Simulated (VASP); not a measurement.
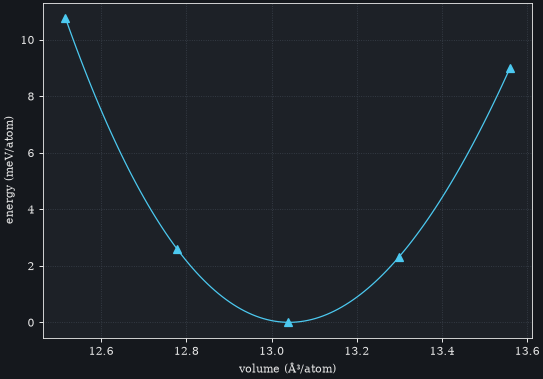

The plot gives the computed energy against volume for Si₂Ni, space group Fm-3m (No. 225).

Structure:
```yaml
crystal:
  lattice:
    - [0.00000, 2.69420, 2.69420]
    - [2.69420, 0.00000, 2.69420]
    - [2.69420, 2.69420, 0.00000]
  atoms:
    - { symbol: Ni, position: [0.00000, 0.00000, 0.00000] }
    - { symbol: Si, position: [0.75000, 0.75000, 0.75000] }
    - { symbol: Si, position: [0.25000, 0.25000, 0.25000] }
```

Computed with VASP 6.6.1: plane-wave DFT, collinear spins; energies at scaled volumes of the given cell, shape and fractions fixed, counted from the fit's minimum, third-order Birch-Murnaghan fit. Level: PBEsol, collinear spin.

- k mesh: 8×8×8
- occupations: Fermi–Dirac
- smearing width: 0.05 eV
- potentials: VASP PAW PBE potentials, recommended
- wave cutoff: 520 eV

From this curve and the settings, what does the calculation give for the pressure at the same points?

The pressure falls from 7.00 GPa at volume 12.52 Å³/atom to −5.45 GPa at 13.56 Å³/atom, and changes sign near 13.05 Å³/atom.

```
volume (Å³/atom)  pressure (GPa)
           12.52            7.00
           12.78            3.36
           13.04            0.20
           13.30           -2.88
           13.56           -5.45
```

Cost: 6 timed runs behind this (PBEsol equation of state; inputs of 3 atoms) needed 22 s to 2.3 min of wall time each (median 29 s), on one MPI rank of Intel Xeon Platinum 8488C (Sapphire Rapids). Launch command: `mpirun -np 1 vasp_std > vasp.out`. The hosts were shared with other jobs, which can slow a run.
